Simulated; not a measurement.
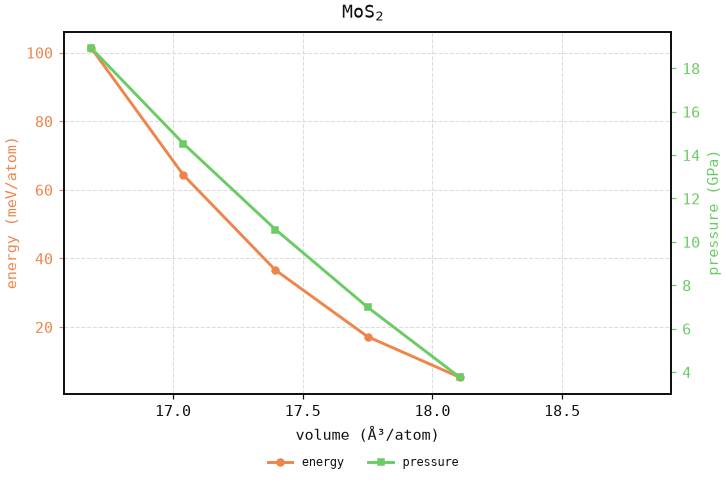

Plotted: energy and pressure against volume for MoS₂, space group R-3m (No. 166).

Structure:
```
Mo S
1.0
     1.58550    0.91539    6.11500
    -1.58550    0.91539    6.11500
     0.00000   -1.83078    6.11500
Mo S
1 2
Direct
  0.00000 0.00000 0.00000
  0.25000 0.25000 0.25000
  0.75000 0.75000 0.75000
```

Method: plane-wave DFT, no spin polarisation; energies at scaled volumes of the given cell, shape and fractions fixed, counted from the fit's minimum, third-order Birch-Murnaghan fit. Level: r2SCAN.

k mesh 10×10×10; occupations Fermi–Dirac; smearing width 0.05 eV; potentials built-in PAW; wave cutoff 500 eV; density cutoff 2000 eV.

The points at volume 18.460 Å³/atom and 18.815 Å³/atom are left out of the plot. What values does the calculation give there?

```
volume (Å³/atom)  energy (meV/atom)  pressure (GPa)
          18.460                  0            0.85
          18.815                  1           -1.78
```

Note: the atomic fractions, and in a volume scan the shape, are frozen while scaling, which makes layered, chain and framework solids too stiff.

Run time: a run of the r2SCAN equation of state behind this (3 atoms in its input) took 83 s (wall time) on one thread of Intel Xeon at 2.3 GHz. The host was shared with other jobs. The program was a development build.
